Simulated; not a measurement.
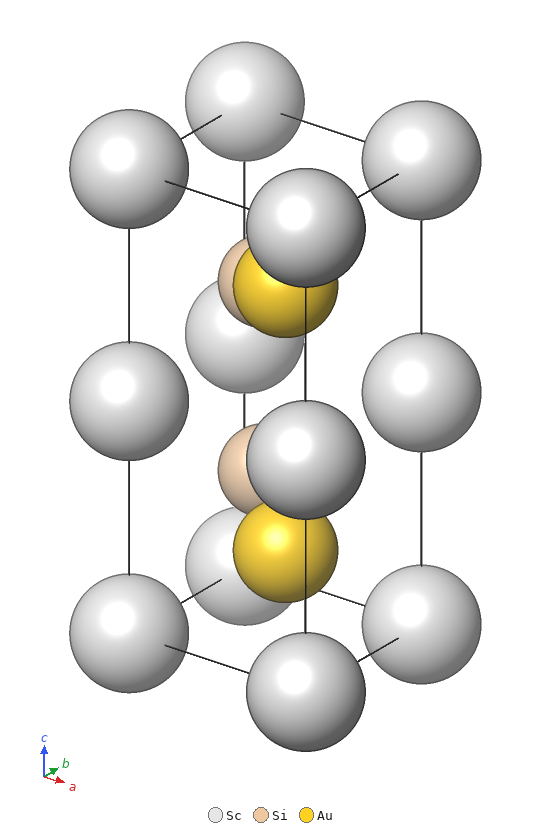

The image is a spheres-only drawing of a crystal, viewed slightly off an axis. The wireframe shows the simulation cell.

The calculation's input:
```yaml
crystal:
  lattice:
    - [4.2217391347, 0.0, 0.0]
    - [-2.1108695673, 3.6561333388, 0.0]
    - [0.0, 0.0, 6.8697909196]
  atoms:
    - { symbol: Sc, position: [0.0, 0.0, 0.5] }
    - { symbol: Sc, position: [0.0, 0.0, 0.0] }
    - { symbol: Si, position: [0.3333333333, 0.6666666667, 0.2960725791] }
    - { symbol: Si, position: [0.3333333333, 0.6666666667, 0.7039274209] }
    - { symbol: Au, position: [0.6666666667, 0.3333333333, 0.2145527614] }
    - { symbol: Au, position: [0.6666666667, 0.3333333333, 0.7854472386] }
basis:
  ecutwfc: 500
kpoints:
  mp_grid: { grid: [12, 12, 6] }
  band_path:
    path:
      - [[0.0, 0.0, 0.0], [0.5, 0.0, 0.0], [0.33333333, 0.33333333, 0.0], [0.0, 0.0, 0.0], [0.0, 0.0, 0.5], [0.5, 0.0, 0.5], [0.33333333, 0.33333333, 0.5], [0.0, 0.0, 0.5]]
      - [[0.5, 0.0, 0.5], [0.5, 0.0, 0.0]]
      - [[0.33333333, 0.33333333, 0.5], [0.33333333, 0.33333333, 0.0]]
    npoints: 14
hamiltonian:
  xc: r2scan
scf:
  occupations: { method: gaussian, width: 0.1 }
  n_extra_bands: 15
output:
  forces: true
  stress: true
  eigenvalues: true
  populations: true
  dos: { projected: true, de: 0.02, nscf_kmesh: { grid: [18, 18, 9] } }
  bader: true
  write_density: true
  write_potential: true
  elf: true
  volumetric_format: npy
```
Run as:
```sh
dft run input.yaml --threads 1 --pin off --max-ram 2560MiB --backend cpu --events-out ev --progress --plain --runs-dir out
```

Method used: unnamed code, DFT r2SCAN, scalar-relativistic, plane waves, PAW. It ran with plane waves up to 500 eV, a 12×12×6 mesh of k-points, Gaussian smearing of 0.1 eV, no spin polarisation.

Q: What charge does Bader's analysis assign to each element?

A: Sc +1.57 to +1.68 e; Si -0.12 e; Au -1.51 e.

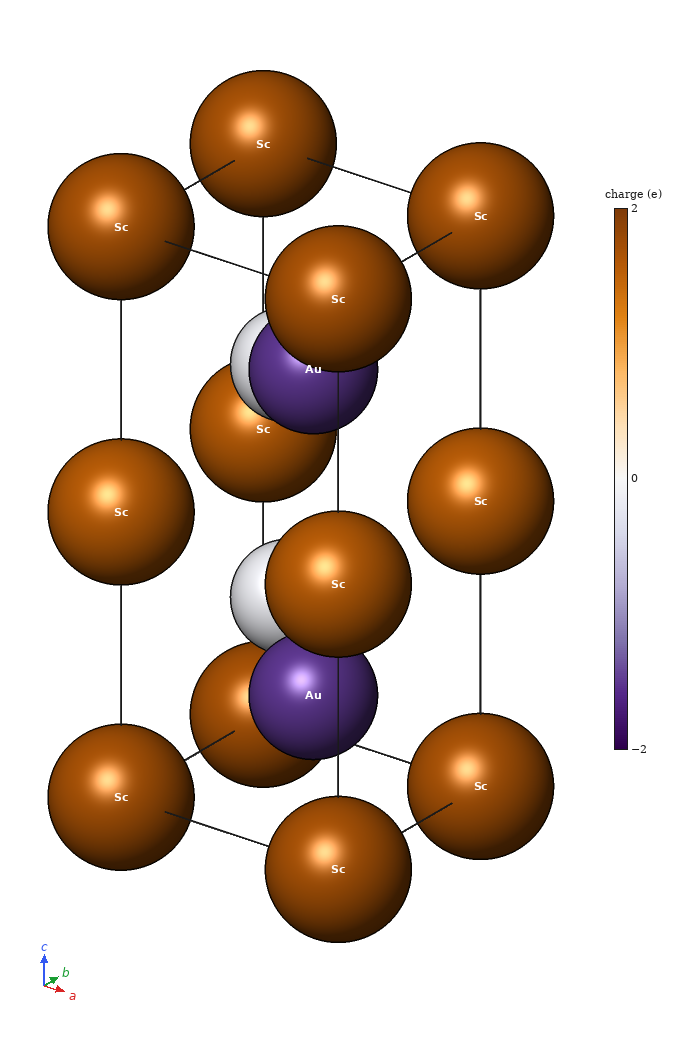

The atoms coloured by those charges.

Source of the structure: a structure as deposited in the Crystallography Open Database. Earlier steps of the study may have refined or changed the cell and positions. It was run through an electronic-structure code as a DFT input.

The r2SCAN single point behind this (6 atoms in its input) took 3.2 min on one thread of Intel Xeon Platinum 8488C (Sapphire Rapids). The host was shared, so the time is rough. The program was a development build.
